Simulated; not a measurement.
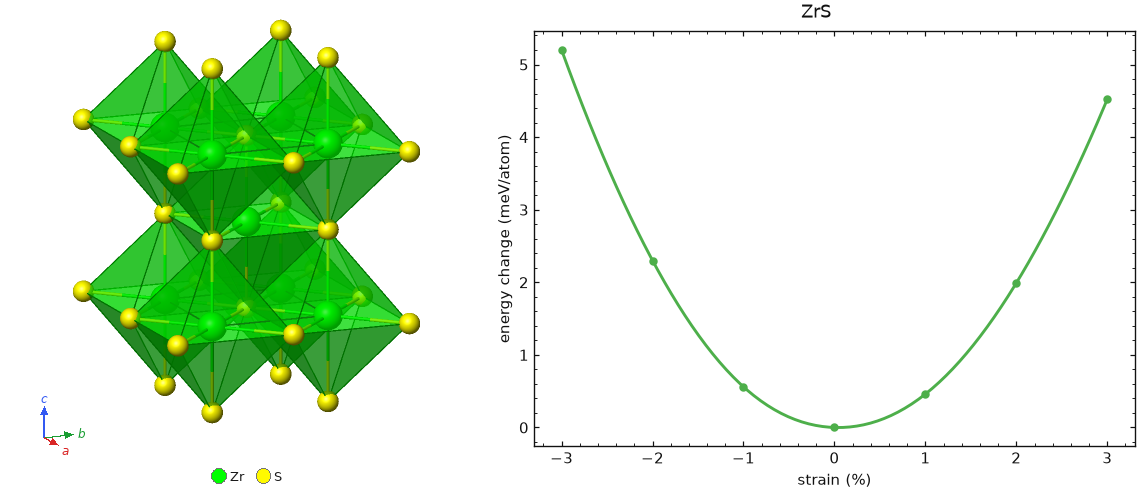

The plot gives the computed energy change against strain for ZrS, space group Fm-3m (No. 225). The cell is drawn beside the plot.

Cell as given: a = 3.697 Å, b = 3.697 Å, c = 5.229 Å, α = 90.00°, β = 90.00°, γ = 90.00°; 4 atoms.

How it was computed, with an electronic-structure code: energy, stress and cell of a relaxed crystal along a series of strains, atoms and what the cell freedom names relaxed within the symmetry; plane waves with PAW datasets, Γ-centred k mesh; energies extrapolated to zero smearing. Level: PBE, no spin polarisation.

wave cutoff 420 eV; k mesh 12×12×8; occupations Gaussian; smearing width 0.1 eV; strain kind uniaxial along a; cell freedom lengths b and c free, angles held.

The numbers behind the figure:

| strain (%) | energy change (meV/atom) |
| --- | --- |
| −3 | 5.20 |
| −2 | 2.30 |
| −1 | 0.56 |
| 0 | 0.00 |
| 1 | 0.46 |
| 2 | 1.99 |
| 3 | 4.52 |

Keep in mind: given cell holds a small stress on this mesh.

Wall time of the runs with 4 atoms in the input: PBE single point, 17 s; PBE cell relaxation (6 runs), 2.3 to 2.5 min each. They ran on one thread (processor not recorded). Each time covers all that its run computed. The program was a development build.
